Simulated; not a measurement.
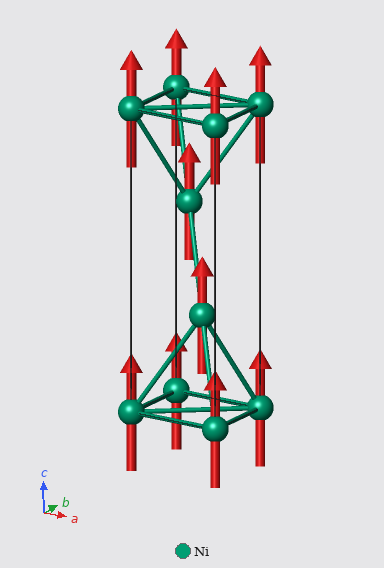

The figure gives a ball-and-stick picture of the atoms, viewed slightly off an axis. The lines enclose the cell (the run's own, in a reduced setting); boundary atoms appear with their images. Arrows are the site magnetic moments above 0.25 μB; longer means larger, and red and blue are up and down (without spin-orbit coupling the axis itself is arbitrary).

This is the state reached for Ni. Theory: DFT PBE, scalar-relativistic, plane waves, PAW. Numerical settings: E_cut = 420 eV, k-points about 0.36 Å⁻¹ apart, Gaussian smearing of 0.1 eV, collinear spins.

Q: What is the magnetic arrangement?

A: Ferromagnetic (within this cell). Site moments: 3 Ni +0.7 μB. The net spin moment of the whole cell is 1.9 μB.

The initial geometry was a structure based on an entry of the Materials Project. The cell was then strained or its atoms displaced on purpose. It was the input of a calculation with the program.

At this level of theory the cell isn't at rest (compressed, at 6 GPa), so its distances can differ from those at equilibrium, the more so the softer the solid, and its magnetic state may change on relaxation.

Cost: the PBE single point behind this (3 atoms in its input) took 41 s on 4 threads of Arm Neoverse V1, with a peak memory of 1.2 GiB. Command: `dft run input.yaml --threads 4 --pin off --max-ram 8192MiB --backend cpu --events-out ev --progress --plain --runs-dir out`. The host was shared, and the program was a development build.
